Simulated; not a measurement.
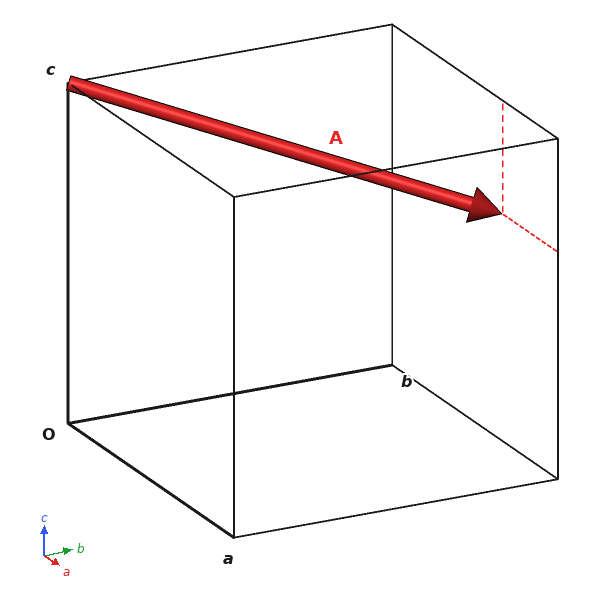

Crystal: CaSnF6, the input geometry of an electronic-structure calculation (not necessarily at equilibrium). The arrow starts at a corner of the unit cell and ends on its surface; where a tip isn't a corner, dashed lines run from it parallel to the axes. Geometry calculated from the standardised cell; symmetry tolerance 0.002 Å.

a = 8.438 Å, b = 8.438 Å, c = 8.438 Å, α = 90.00°, β = 90.00°, γ = 90.00°.

> Index the direction.

Arrow A runs from (0, 0, 1) to (2/3, 1, 2/3), so [2 3 −1].

> How long is the vector ua + vb + wc?

31.572 Å.

> In Fm-3m (No. 225), how many directions are equivalent to A (Laue class m-3m, both senses counted)?

48.

Cost: the PBEsol single point behind this took 1 s of wall time on 4 threads of Intel Xeon 6975P-C (Granite Rapids). Shared host; development build.
